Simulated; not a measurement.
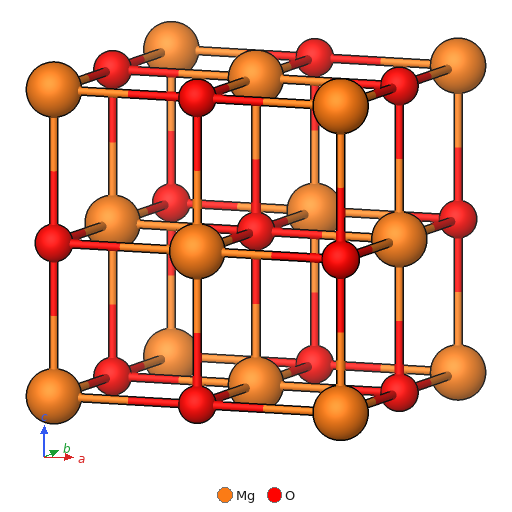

System: MgO, space group Fm-3m (No. 225). The picture shows the conventional cell.

Structure:
```yaml
crystal:
  lattice:
    - [0.00000, 2.10713, 2.10713]
    - [2.10713, 0.00000, 2.10713]
    - [2.10713, 2.10713, 0.00000]
  atoms:
    - { symbol: Mg, position: [0.00000, 0.00000, 0.00000] }
    - { symbol: O, position: [0.50000, 0.50000, 0.50000] }
```

Method: third-order Birch-Murnaghan fit to density functional energies at scaled volumes of the given relaxed cell, shape and atoms relaxed at each volume (as far as symmetry leaves them free); energies count from the fitted minimum; plane waves with PAW datasets, Γ-centred k mesh. Level: PBEsol, no spin polarisation.

- wave cutoff: 420 eV
- k mesh: 10×10×10
- occupations: Gaussian
- smearing width: 0.02 eV

Describe the result: the energy above the minimum, pressure and gap on the k mesh against volume. The volume takes the values 8.794, 9.075, 9.356, 9.636, 9.917 Å³/atom.

A third-order Birch–Murnaghan fit gives V0 = 9.35 Å³/atom, B0 = 158 GPa and B′ = 4.6. The energy above the minimum is 18.4 meV/atom at volume 8.794 Å³/atom and 15.0 meV/atom at 9.917 Å³/atom; the lowest computed point is at volume 9.356 Å³/atom (0.0 meV/atom). The pressure falls from 11.05 GPa at volume 8.794 Å³/atom to −8.15 GPa at 9.917 Å³/atom, and changes sign near 9.35 Å³/atom. The gap on the k mesh stays open and runs from 5.236 eV at volume 8.794 Å³/atom to 4.082 eV at 9.917 Å³/atom.

| volume (Å³/atom) | energy above the minimum (meV/atom) | pressure (GPa) | gap on the k mesh (eV) |
| --- | --- | --- | --- |
| 8.794 | 18.4 | 11.05 | 5.236 |
| 9.075 | 4.3 | 5.09 | 4.917 |
| 9.356 | 0.0 | −0.02 | 4.619 |
| 9.636 | 4.0 | −4.39 | 4.340 |
| 9.917 | 15.0 | −8.15 | 4.082 |

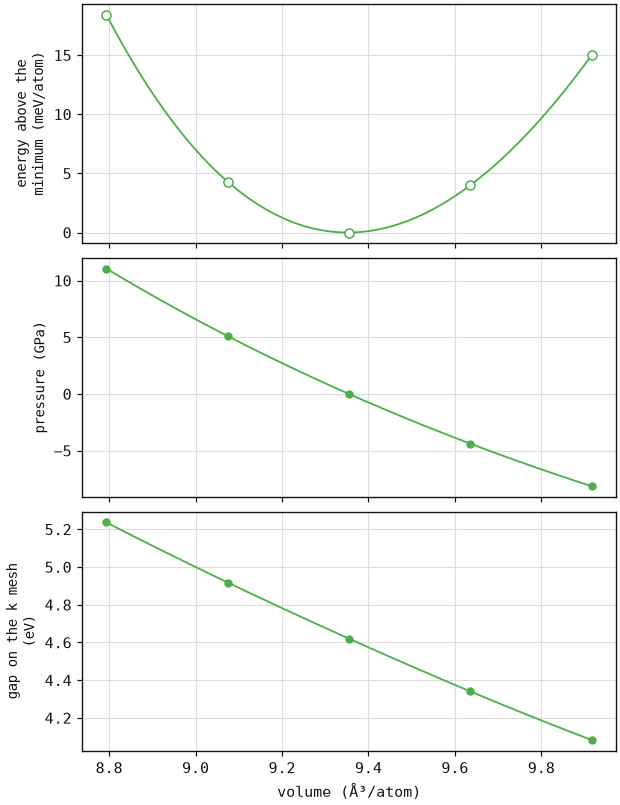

Wall-clock times with 2 atoms in the input, where recorded: PBEsol single point (4 runs), 0.46 to 0.64 s each on one thread of Intel Xeon 6975P-C (Granite Rapids); PBEsol cell relaxation, 1.5 s on 4 threads of Arm Neoverse V1. Launch command of the longest: `dft run input.yaml --threads 4 --pin off --max-ram 12288MiB --backend cpu --events-out ev --progress --plain --runs-dir out`. Each time covers all that its run computed. The hosts were shared with other jobs. The program was a development build.
